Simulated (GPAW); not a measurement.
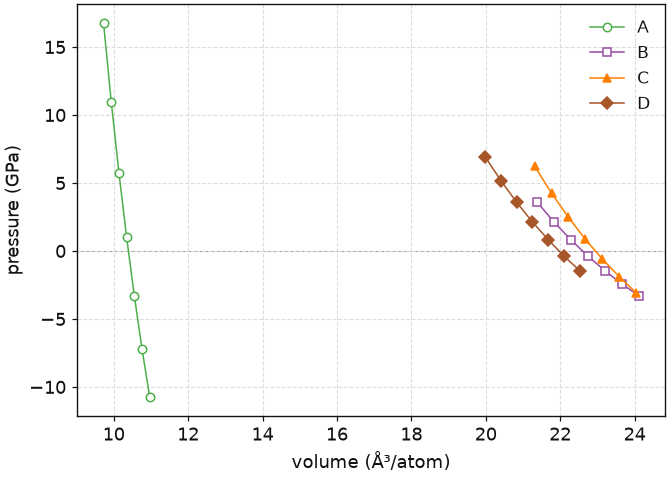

The figure shows the pressure against volume, with one curve for each compound, for AlAs, BeTe, MgS and SiC (all in space group F-43m (No. 216)). The labels are replaced by letters.

How it was computed, with GPAW 26.7.0: PAW DFT in plane waves, on a grid or in atomic orbitals, no spin polarisation; energies at scaled volumes of the given cell, shape and fractions fixed, counted from the fit's minimum, third-order Birch-Murnaghan fit. Level: PBEsol.

occupations Fermi–Dirac; smearing width 0.05 eV; potentials PAW data sets made by gpaw setup for the functional.

Q: Which letter stands for which compound?

A: A: SiC; B: MgS; C: AlAs; D: BeTe.

Run times: 4 timed runs behind this (PBEsol equation of state; inputs of 2 atoms) took 59 to 91 s of wall time each, on one thread of AMD EPYC 9R45 (Zen 5) or Arm Neoverse V2. The hosts were shared with other jobs.
